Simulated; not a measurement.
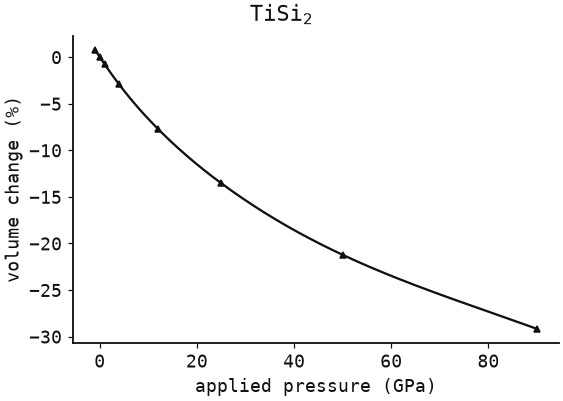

The picture above shows the volume change against applied pressure for TiSi₂, space group Cmcm (No. 63).

The given structure:
```cif
data_structure
_symmetry_space_group_name_H-M 'P 1'
_symmetry_Int_Tables_number 1
_cell_length_a 7.0085
_cell_length_b 7.0085
_cell_length_c 3.5792
_cell_angle_alpha 90.000
_cell_angle_beta 90.000
_cell_angle_gamma 150.679
_cell_volume 86.09
loop_
_atom_site_label
_atom_site_type_symbol
_atom_site_fract_x
_atom_site_fract_y
_atom_site_fract_z
_atom_site_occupancy
Ti1 Ti 0.89680 0.10320 0.75000 1
Ti2 Ti 0.10320 0.89680 0.25000 1
Si1 Si 0.55910 0.44090 0.75000 1
Si2 Si 0.44090 0.55910 0.25000 1
Si3 Si 0.24980 0.75020 0.75000 1
Si4 Si 0.75020 0.24980 0.25000 1
```

Computed with an electronic-structure code: volume, enthalpy and cell of a crystal along a series of hydrostatic pressures at zero temperature, keeping its symmetry; changes are against the given cell; the k mesh follows the cell and the gap; plane waves with PAW datasets, Γ-centred k mesh. Level: PBE, no spin polarisation.

- wave cutoff: 420 eV
- occupations: Gaussian
- k mesh at zero pressure: 10×10×10
- smearing width at zero pressure: 0.1 eV

What does the volume change do across the range?

Answer. It falls from 0.81 % at applied pressure −1 GPa to −29.18 % at 90 GPa.

Is there a gap?

Answer. No, the levels on the k mesh show a metal at every point.

Caveats: far from the equilibrium volume.

Timing: 8 timed runs behind this (inputs of 6 atoms) took 94 s to 3.2 min of wall time each (median 2.4 min), on one thread of Arm Neoverse V1 or Intel Xeon Platinum 8375C (Ice Lake). For example: PBE cell relaxation, 2.4 min. Launch command: `dft run input.yaml --threads 1 --pin off --max-ram 2560MiB --backend cpu --events-out ev --progress --plain --runs-dir out`. The hosts were shared, and the program was a development build.
